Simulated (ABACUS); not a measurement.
## Electronic-structure run of C (part 2 of 2)

The same run, continued: C (Fd-3m, 2 atoms in the cell); Kohn-Sham DFT of a periodic cell, PBE, SG15 ONCV 1.2 PBE, no spin polarisation (ABACUS 3.10.1); cutoff 1360.57 eV, 12×12×12 k-mesh, fermi-dirac of 0.05 eV. The structure derives from an entry of the Crystallography Open Database.

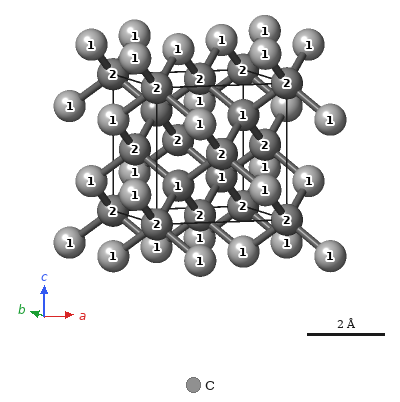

*The structure as given in the input (ball-and-stick view of the cell 4 times as large as that of the calculation, set on its symmetry axes, seen slightly off an axis; neighbours outside the cell are drawn fainter; atoms are numbered from 1 in the order of the input).*

What the program printed, continued:
```
 STATE ENERGY(eV) AND OCCUPATIONS    NSPIN == 1
 1/72 kpoint (Cartesian) = 0.0000 0.0000 0.0000 (326 pws)
       1       -8.08646     0.00115741
       2        13.3087     0.00115741
       3        13.3087     0.00115741
       4        13.3087     0.00115741
       5        18.9201    3.88402e-27
       6        18.9201    3.88402e-27
       7        18.9201    3.88402e-27
       8        26.6577        0.00000
       9        32.7860        0.00000
      10        39.9929        0.00000
      11        39.9929        0.00000
      12        41.0460        0.00000
      13        41.0460        0.00000
      14        41.0460        0.00000

 2/72 kpoint (Cartesian) = 0.023364 0.023364 0.023364 (328 pws)
       1       -7.91234     0.00925926
       2        12.0901     0.00925926
       3        12.9874     0.00925926
       4        12.9874     0.00925926
       5        19.3412    6.83803e-30
       6        19.3412    6.83803e-30
       7        19.6350    1.91650e-32
       8        26.8200        0.00000
       9        33.0818        0.00000
      10        37.8794        0.00000
      11        37.8794        0.00000
      12        40.3375        0.00000
      13        43.9348        0.00000
      14        43.9348        0.00000

 3/72 kpoint (Cartesian) = 0.046728 0.046728 0.046728 (328 pws)
       1       -7.34851     0.00925926
       2        9.57023     0.00925926
       3        12.2881     0.00925926
       4        12.2881     0.00925926
       5        20.2579    7.44616e-38
       6        20.2579    7.44616e-38
       7        20.7312    5.77229e-42
       8        27.2876        0.00000
       9        33.7189        0.00000
      10        36.2768        0.00000
      11        36.2768        0.00000
      12        39.3101        0.00000
      13        47.9234        0.00000
      14        47.9234        0.00000

 4/72 kpoint (Cartesian) = 0.070092 0.070092 0.070092 (331 pws)
       1       -6.40570     0.00925926
       2        6.74165     0.00925926
       3        11.5658     0.00925926
       4        11.5658     0.00925926
       5        21.1158    2.63413e-45
       6        21.1158    2.63413e-45
       7        21.4917    1.42923e-48
       8        27.9493        0.00000
       9        34.1259        0.00000
      10        35.8501        0.00000
      11        35.8501        0.00000
      12        38.8743        0.00000
      13        52.4533        0.00000
      14        52.4533        0.00000

 5/72 kpoint (Cartesian) = 0.093456 0.093456 0.093456 (330 pws)
       1       -5.10893     0.00925926
       2        3.96605     0.00925926
       3        10.9918     0.00925926
       4        10.9918     0.00925926
       5        21.6079    1.40101e-49
       6        21.6079    1.40101e-49
       7        21.9230    2.56432e-52
       8        28.5732        0.00000
       9        34.3408        0.00000
      10        36.6633        0.00000
      11        36.6633        0.00000
      12        38.6343        0.00000
      13        52.3965        0.00000
      14        52.3965        0.00000

 6/72 kpoint (Cartesian) = 0.11682 0.11682 0.11682 (329 pws)
       1       -3.53394     0.00925926
       2        1.46180     0.00925926
       3        10.6323     0.00925926
       4        10.6323     0.00925926
       5        21.7707    5.39327e-51
       6        21.7707    5.39327e-51
       7        22.1396    3.37290e-54
       8        28.9443        0.00000
       9        34.8115        0.00000
      10        38.0193        0.00000
      11        38.2863        0.00000
      12        38.2863        0.00000
      13        49.0781        0.00000
      14        49.0781        0.00000

[... levels at 66 further k points ...]

 correction force for each atom along direction 1 is -1.32810e-14
 correction force for each atom along direction 2 is 3.66287e-14
 correction force for each atom along direction 3 is -9.75608e-15
------------------------------------------------------------------------------------------
 TOTAL-FORCE (eV/Angstrom)
------------------------------------------------------------------------------------------
                        C1         0.0000000000         0.0000000000         0.0000000000
                        C2         0.0000000000         0.0000000000         0.0000000000
------------------------------------------------------------------------------------------

----------------------------------------------------------------
 TOTAL-STRESS (KBAR)
----------------------------------------------------------------
        16.1473204729         0.0000000000        -0.0000000000
         0.0000000000        16.1473204729        -0.0000000000
         0.0000000000        -0.0000000000        16.1473204729
----------------------------------------------------------------
 TOTAL-PRESSURE: 16.147320 KBAR

 --------------------------------------------
 !FINAL_ETOT_IS -309.9930909301468773 eV
 --------------------------------------------
```

Standard output:
```
ABACUS
v3.10.1

               Atomic-orbital Based Ab-initio Computation at UStc

 UNIFORM GRID DIM        : 32 * 32 * 32
 UNIFORM GRID DIM(BIG)   : 8 * 8 * 8
 ---------------------------------------------------------
 Self-consistent calculations for electrons
 ---------------------------------------------------------
 SPIN    KPOINTS         PROCESSORS  THREADS     NBASE
 1       72              4           4           58
 ---------------------------------------------------------
 Use Systematically Improvable Atomic bases
 ---------------------------------------------------------
 ELEMENT ORBITALS        NBASE       NATOM       XC
 C       3s3p2d1f-6au    29          2
 ---------------------------------------------------------
 Initial plane wave basis and FFT box
 ---------------------------------------------------------
 -------------------------------------------
 SELF-CONSISTENT :
 -------------------------------------------
 START CHARGE      : atomic
 ITER       ETOT/eV          EDIFF/eV         DRHO
 GE1     -3.09917057e+02   0.00000000e+00   1.5302e-01
 GE2     -3.09988852e+02  -7.17946213e-02   3.4154e-02
 GE3     -3.09993056e+02  -4.20398478e-03   5.1933e-03
 GE4     -3.09993091e+02  -3.47024692e-05   2.8739e-04
 GE5     -3.09993091e+02  -3.18956692e-07   4.0363e-05
 GE6     -3.09993091e+02  -1.27709649e-08   3.8044e-06
 GE7     -3.09993091e+02  -8.90370292e-11   2.3894e-07
 GE8     -3.09993091e+02  -2.07849742e-12   1.4214e-08
----------------------------------------------------------------
 TOTAL-STRESS (KBAR)
----------------------------------------------------------------
        16.1473204729         0.0000000000        -0.0000000000
         0.0000000000        16.1473204729        -0.0000000000
         0.0000000000        -0.0000000000        16.1473204729
----------------------------------------------------------------
 TOTAL-PRESSURE: 16.147320 KBAR
```

The run was set up as follows.

Input:
```python
"""ABACUS run from a structure file: ASE reads it, the script writes STRU, KPT and INPUT."""
import re
import subprocess
import spglib
from ase import Atoms
from ase.io import read
from ase.units import Bohr

atoms = read("C.cif")
cell, frac, numbers = spglib.standardize_cell((atoms.cell[:], atoms.get_scaled_positions(), atoms.numbers), to_primitive=True, symprec=1e-4)
atoms = Atoms(numbers=numbers, cell=cell, scaled_positions=frac, pbc=True)  # the primitive cell
atoms = atoms[(-atoms.numbers).argsort(kind="stable")]  # ABACUS lists atoms element by element
pseudo = {'C': 'C_ONCV_PBE-1.2.upf'}
orbital = {'C': 'C_confined-atom_6au_3s3p2d1f.orb'}
magmoms = None
kmesh = [12, 12, 12]
params = {
    'suffix': 'C',
    'calculation': 'scf',
    'basis_type': 'lcao',
    'pseudo_dir': './',
    'orbital_dir': './',
    'symmetry': 1,
    'dft_functional': 'pbe',
    'ecutwfc': 100,
    'pseudo_rcut': 10,
    'nspin': 1,
    'nbands': 14,
    'ks_solver': 'genelpa',
    'smearing_method': 'fd',
    'smearing_sigma': 0.00367493,
    'scf_thr': 1e-07,
    'scf_nmax': 100,
    'mixing_type': 'broyden',
    'mixing_beta': 0.7,
    'cal_force': 1,
    'cal_stress': 1,
    'out_mul': 1,
    'out_chg': 1,
}

symbols = atoms.get_chemical_symbols()
elements = list(dict.fromkeys(symbols))
lines = ["ATOMIC_SPECIES"] + [f"{e} {atoms.get_masses()[symbols.index(e)]:.4f} {pseudo[e]}" for e in elements]
if orbital:
    lines += ["", "NUMERICAL_ORBITAL"] + [orbital[e] for e in elements]
lines += ["", "LATTICE_CONSTANT", f"{1 / Bohr:.10f}", "", "LATTICE_VECTORS"]
lines += [" ".join(f"{x:.10f}" for x in v) for v in atoms.cell]
lines += ["", "ATOMIC_POSITIONS", "Direct"]
for e in elements:
    lines += ["", e, "0.0", str(symbols.count(e))]
    for i, p in enumerate(atoms.get_scaled_positions(wrap=False)):
        if symbols[i] == e:
            mag = "" if magmoms is None else " mag " + " ".join(str(x) for x in (magmoms[i] if isinstance(magmoms[i], list) else [magmoms[i]]))
            lines.append(" ".join(f"{x:.10f}" for x in p) + " 1 1 1" + mag)
open("STRU", "w").write("\n".join(lines) + "\n")
open("KPT", "w").write("K_POINTS\n0\nGamma\n%d %d %d 0 0 0\n" % tuple(kmesh))
open("INPUT", "w").write("INPUT_PARAMETERS\n" + "".join(f"{k:<20s}{v}\n" for k, v in params.items()))

done = subprocess.run(['mpirun', '-np', '4', 'abacus'])
if done.returncode:
    raise SystemExit(done.returncode)
log = open("OUT.C/running_scf.log").read()
print("final energy (eV):", re.findall(r"FINAL_ETOT_IS (\S+)", log))
```

File C.cif:
```
data_C
_cell_length_a 3.56674000
_cell_length_b 3.56674000
_cell_length_c 3.56674000
_cell_angle_alpha 90.00000000
_cell_angle_beta 90.00000000
_cell_angle_gamma 90.00000000
_space_group_name_H-M_alt 'Fd-3m'
_space_group_name_Hall 'F 4d 2 3 -1d'
_space_group_IT_number 227
loop_
_space_group_symop_operation_xyz
'x,y,z'
'-y+1/4,x+1/4,z+1/4'
'-x,-y+1/2,z+1/2'
'y+3/4,-x+1/4,z+3/4'
'x,-y,-z'
'-y+1/4,-x+3/4,-z+3/4'
'-x,y+1/2,-z+1/2'
'y+3/4,x+3/4,-z+1/4'
'z,x,y'
'z+1/4,-y+1/4,x+1/4'
'z+1/2,-x,-y+1/2'
'z+3/4,y+3/4,-x+1/4'
'-z,x,-y'
'-z+3/4,-y+1/4,-x+3/4'
'-z+1/2,-x,y+1/2'
'-z+1/4,y+3/4,x+3/4'
'y,z,x'
'x+1/4,z+1/4,-y+1/4'
'-y+1/2,z+1/2,-x'
'-x+1/4,z+3/4,y+3/4'
'-y,-z,x'
'-x+3/4,-z+3/4,-y+1/4'
'y+1/2,-z+1/2,-x'
'x+3/4,-z+1/4,y+3/4'
'-x+1/4,-y+1/4,-z+1/4'
'y,-x,-z'
'x+1/4,y+3/4,-z+3/4'
'-y+1/2,x,-z+1/2'
'-x+1/4,y+1/4,z+1/4'
'y,x+1/2,z+1/2'
'x+1/4,-y+3/4,z+3/4'
'-y+1/2,-x+1/2,z'
'-z+1/4,-x+1/4,-y+1/4'
'-z,y,-x'
'-z+3/4,x+1/4,y+3/4'
'-z+1/2,-y+1/2,x'
'z+1/4,-x+1/4,y+1/4'
'z+1/2,y,x+1/2'
'z+3/4,x+1/4,-y+3/4'
'z,-y+1/2,-x+1/2'
'-y+1/4,-z+1/4,-x+1/4'
'-x,-z,y'
'y+3/4,-z+3/4,x+1/4'
'x,-z+1/2,-y+1/2'
'y+1/4,z+1/4,-x+1/4'
'x+1/2,z+1/2,y'
'-y+3/4,z+3/4,x+1/4'
'-x+1/2,z,-y+1/2'
'x,y+1/2,z+1/2'
'-y+1/4,x+3/4,z+3/4'
'-x,-y,z'
'y+3/4,-x+3/4,z+1/4'
'x,-y+1/2,-z+1/2'
'-y+1/4,-x+1/4,-z+1/4'
'-x,y,-z'
'y+3/4,x+1/4,-z+3/4'
'z,x+1/2,y+1/2'
'z+1/4,-y+3/4,x+3/4'
'z+1/2,-x+1/2,-y'
'z+3/4,y+1/4,-x+3/4'
'-z,x+1/2,-y+1/2'
'-z+3/4,-y+3/4,-x+1/4'
'-z+1/2,-x+1/2,y'
'-z+1/4,y+1/4,x+1/4'
'y,z+1/2,x+1/2'
'x+1/4,z+3/4,-y+3/4'
'-y+1/2,z,-x+1/2'
'-x+1/4,z+1/4,y+1/4'
'-y,-z+1/2,x+1/2'
'-x+3/4,-z+1/4,-y+3/4'
'y+1/2,-z,-x+1/2'
'x+3/4,-z+3/4,y+1/4'
'-x+1/4,-y+3/4,-z+3/4'
'y,-x+1/2,-z+1/2'
'x+1/4,y+1/4,-z+1/4'
'-y+1/2,x+1/2,-z'
'-x+1/4,y+3/4,z+3/4'
'y,x,z'
'x+1/4,-y+1/4,z+1/4'
'-y+1/2,-x,z+1/2'
'-z+1/4,-x+3/4,-y+3/4'
'-z,y+1/2,-x+1/2'
'-z+3/4,x+3/4,y+1/4'
'-z+1/2,-y,x+1/2'
'z+1/4,-x+3/4,y+3/4'
'z+1/2,y+1/2,x'
'z+3/4,x+3/4,-y+1/4'
'z,-y,-x'
'-y+1/4,-z+3/4,-x+3/4'
'-x,-z+1/2,y+1/2'
'y+3/4,-z+1/4,x+3/4'
'x,-z,-y'
'y+1/4,z+3/4,-x+3/4'
'x+1/2,z,y+1/2'
'-y+3/4,z+1/4,x+3/4'
'-x+1/2,z+1/2,-y'
'x+1/2,y,z+1/2'
'-y+3/4,x+1/4,z+3/4'
'-x+1/2,-y+1/2,z'
'y+1/4,-x+1/4,z+1/4'
'x+1/2,-y,-z+1/2'
'-y+3/4,-x+3/4,-z+1/4'
'-x+1/2,y+1/2,-z'
'y+1/4,x+3/4,-z+3/4'
'z+1/2,x,y+1/2'
'z+3/4,-y+1/4,x+3/4'
'z,-x,-y'
'z+1/4,y+3/4,-x+3/4'
'-z+1/2,x,-y+1/2'
'-z+1/4,-y+1/4,-x+1/4'
'-z,-x,y'
'-z+3/4,y+3/4,x+1/4'
'y+1/2,z,x+1/2'
'x+3/4,z+1/4,-y+3/4'
'-y,z+1/2,-x+1/2'
'-x+3/4,z+3/4,y+1/4'
'-y+1/2,-z,x+1/2'
'-x+1/4,-z+3/4,-y+3/4'
'y,-z+1/2,-x+1/2'
'x+1/4,-z+1/4,y+1/4'
'-x+3/4,-y+1/4,-z+3/4'
'y+1/2,-x,-z+1/2'
'x+3/4,y+3/4,-z+1/4'
'-y,x,-z'
'-x+3/4,y+1/4,z+3/4'
'y+1/2,x+1/2,z'
'x+3/4,-y+3/4,z+1/4'
'-y,-x+1/2,z+1/2'
'-z+3/4,-x+1/4,-y+3/4'
'-z+1/2,y,-x+1/2'
'-z+1/4,x+1/4,y+1/4'
'-z,-y+1/2,x+1/2'
'z+3/4,-x+1/4,y+3/4'
'z,y,x'
'z+1/4,x+1/4,-y+1/4'
'z+1/2,-y+1/2,-x'
'-y+3/4,-z+1/4,-x+3/4'
'-x+1/2,-z,y+1/2'
'y+1/4,-z+3/4,x+3/4'
'x+1/2,-z+1/2,-y'
'y+3/4,z+1/4,-x+3/4'
'x,z+1/2,y+1/2'
'-y+1/4,z+3/4,x+3/4'
'-x,z,-y'
'x+1/2,y+1/2,z'
'-y+3/4,x+3/4,z+1/4'
'-x+1/2,-y,z+1/2'
'y+1/4,-x+3/4,z+3/4'
'x+1/2,-y+1/2,-z'
'-y+3/4,-x+1/4,-z+3/4'
'-x+1/2,y,-z+1/2'
'y+1/4,x+1/4,-z+1/4'
'z+1/2,x+1/2,y'
'z+3/4,-y+3/4,x+1/4'
'z,-x+1/2,-y+1/2'
'z+1/4,y+1/4,-x+1/4'
'-z+1/2,x+1/2,-y'
'-z+1/4,-y+3/4,-x+3/4'
'-z,-x+1/2,y+1/2'
'-z+3/4,y+1/4,x+3/4'
'y+1/2,z+1/2,x'
'x+3/4,z+3/4,-y+1/4'
'-y,z,-x'
'-x+3/4,z+1/4,y+3/4'
'-y+1/2,-z+1/2,x'
'-x+1/4,-z+1/4,-y+1/4'
'y,-z,-x'
'x+1/4,-z+3/4,y+3/4'
'-x+3/4,-y+3/4,-z+1/4'
'y+1/2,-x+1/2,-z'
'x+3/4,y+1/4,-z+3/4'
'-y,x+1/2,-z+1/2'
'-x+3/4,y+3/4,z+1/4'
'y+1/2,x,z+1/2'
'x+3/4,-y+1/4,z+3/4'
'-y,-x,z'
'-z+3/4,-x+3/4,-y+1/4'
'-z+1/2,y+1/2,-x'
'-z+1/4,x+3/4,y+3/4'
'-z,-y,x'
'z+3/4,-x+3/4,y+1/4'
'z,y+1/2,x+1/2'
'z+1/4,x+3/4,-y+3/4'
'z+1/2,-y,-x+1/2'
'-y+3/4,-z+3/4,-x+1/4'
'-x+1/2,-z+1/2,y'
'y+1/4,-z+1/4,x+1/4'
'x+1/2,-z,-y+1/2'
'y+3/4,z+3/4,-x+1/4'
'x,z,y'
'-y+1/4,z+1/4,x+1/4'
'-x,z+1/2,-y+1/2'
loop_
_atom_site_label
_atom_site_type_symbol
_atom_site_symmetry_multiplicity
_atom_site_Wyckoff_symbol
_atom_site_fract_x
_atom_site_fract_y
_atom_site_fract_z
_atom_site_occupancy
C1 C 8 a 0.2500000000 0.2500000000 0.2500000000 1
```

File INPUT:
```
INPUT_PARAMETERS
suffix              C
calculation         scf
basis_type          lcao
pseudo_dir          ./
orbital_dir         ./
symmetry            1
dft_functional      pbe
ecutwfc             100
pseudo_rcut         10
nspin               1
nbands              14
ks_solver           genelpa
smearing_method     fd
smearing_sigma      0.00367493
scf_thr             1e-07
scf_nmax            100
mixing_type         broyden
mixing_beta         0.7
cal_force           1
cal_stress          1
out_mul             1
out_chg             1
```

File STRU:
```
ATOMIC_SPECIES
C 12.0110 C_ONCV_PBE-1.2.upf

NUMERICAL_ORBITAL
C_confined-atom_6au_3s3p2d1f.orb

LATTICE_CONSTANT
1.8897261258

LATTICE_VECTORS
0.0000000000 1.7833700000 1.7833700000
1.7833700000 0.0000000000 1.7833700000
1.7833700000 1.7833700000 0.0000000000

ATOMIC_POSITIONS
Direct

C
0.0
2
0.2500000000 0.2500000000 0.2500000000 1 1 1
0.0000000000 0.0000000000 -0.0000000000 1 1 1
```

File KPT:
```
K_POINTS
0
Gamma
12 12 12 0 0 0
```

Launch command:
```bash
OMP_NUM_THREADS=1 python run_abacus.py > log
```

Results in brief:

- outcome: converged
- space group (tolerance 0.01 Å): Fd-3m (227)
- electrons treated: 8
- free energy: −309.9931 eV
- Fermi energy of the self-consistent step: 16.218 eV
- gap on the k-point mesh: 4.21 eV
- pressure: 1.61 GPa
- largest force (length of the vector): under 0.001 eV/Å
- hardware: 4 threads of AMD EPYC (Zen 5), 16 GiB of memory available, shared host

Notes:

Points of doubt noted for this run: home made orbitals.
